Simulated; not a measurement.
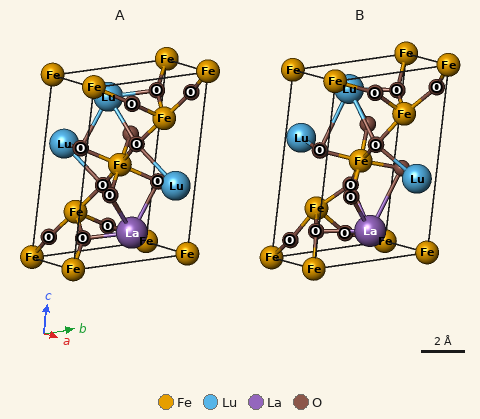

Two geometries of crystalline LaLu$_{3}$Fe$_{4}$O$_{12}$ (set up in P1), drawn at one scale. One is the start of a relaxation, the other its converged end. A ball-and-stick model of the cell of the calculation, seen slightly off an axis.

These are results of DFT PBE+U, scalar-relativistic, plane waves, PAW, not measurements. (plane-wave cutoff 420 eV; k-point mesh 3 × 3 × 4; occupations gaussian; smearing width 0.02 eV; U Fe 5.3 eV; collinear spin; cell and atoms relaxed; force threshold 0.03 eV/Å; at most 45 steps)

Question: Which of the two is the end point?

Answer: Structure B is the relaxed one. Over 9 accepted moves (11 points after the start) the energy falls by 94.2 meV per atom. Largest force component: 1.4 eV/Å at the start, 0.008 eV/Å at the end. Pressure: −0.82 GPa at the start and 0.01 GPa at the end. The SCF was repeated twice at an unchanged geometry on a basis and grid sized afresh for the cell, which shifted the energy by 0.7 meV per atom at most. The largest moves relative to the cell, 0.53 Å, are those of O atoms. By element the largest moves are O 0.53 Å, Lu 0.24 Å, Fe 0.09 Å, La 0.09 Å. The drawn cell changes as follows: a 5.539 → 5.542 Å (+0.1 %), b 5.543 → 5.522 Å (−0.4 %), c 9.395 → 9.666 Å (+2.9 %), α 72.9° → 72.2°, β 72.9° → 72.3°, γ 60.0° → 58.7°; the volume changes by +0.8 %. Near-neighbour distances that change, for instance: Lu–O 2.798 → 3.407 Å, La–O 2.730 → 3.331 Å, Lu–O 2.709 → 3.283 Å, Lu–O 2.753 → 2.220 Å. Among the angles between lasting bonds that change: Fe–O–Lu 88.8° → 112.4°, Lu–O–Lu 99.6° → 120.4°, Fe–O–Lu 87.2° → 107.8°.

Run time: the PBE+U cell relaxation behind this (20 atoms in its input) took 3.4 min of wall time on 8 threads of Intel Xeon 6975P-C (Granite Rapids), with a peak memory of 2.6 GiB. The command was `dft run input.yaml --threads 8 --pin off --max-ram 14336MiB --backend cpu --events-out ev --progress --plain --runs-dir out`. The host was shared with other jobs. The program was a development build.
